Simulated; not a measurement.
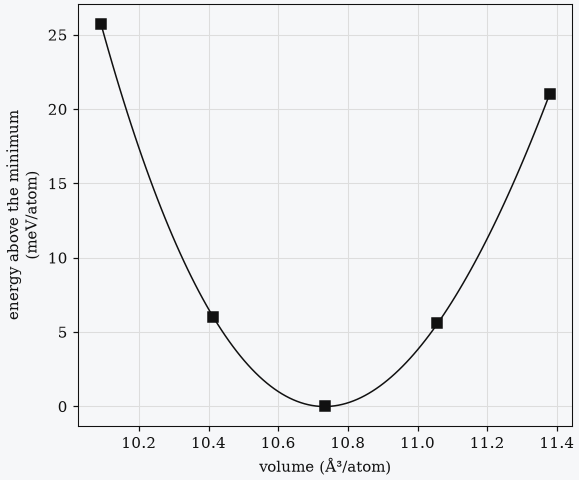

Plotted: energy above the minimum against volume.

Computed with an electronic-structure code: third-order Birch-Murnaghan fit to density functional energies at scaled volumes of the given relaxed cell, shape and atoms relaxed at each volume (as far as symmetry leaves them free); energies count from the fitted minimum; plane waves with PAW datasets, Γ-centred k mesh. Level: PBEsol, no spin polarisation.

Question: For which of these solids was it computed?
A. TiC, Fm-3m (No. 225)
B. Rh, P6_3/mmc (No. 194)
C. MgNi₃C, Pm-3m (No. 221)
D. Sn, I4_1/amd (No. 141)

Answer: C, MgNi₃C: energy above the minimum from 0.0 meV/atom to 25.7 meV/atom, V0 10.73 Å³/atom, B0 192 GPa. The others give: Rh, energy above the minimum from 0.0 meV/atom to 230.3 meV/atom, V0 13.55 Å³/atom, B0 293 GPa; Sn, energy above the minimum from 0.0 meV/atom to 86.6 meV/atom, V0 26.86 Å³/atom, B0 56.1 GPa; TiC, energy above the minimum from 0.0 meV/atom to 146.4 meV/atom, V0 9.891 Å³/atom, B0 267 GPa.

For MgNi₃C, limits of the calculation: no spin polarisation, a magnetic state may lie lower.

Cost: 29 of the runs behind this (inputs of 2 to 5 atoms) took 1.5 to 50 s of wall time each (median 17 s), on 1 to 2 threads of various AMD EPYC, Arm Neoverse and Intel Xeon processors. The hosts were shared with other jobs. The program was a development build.
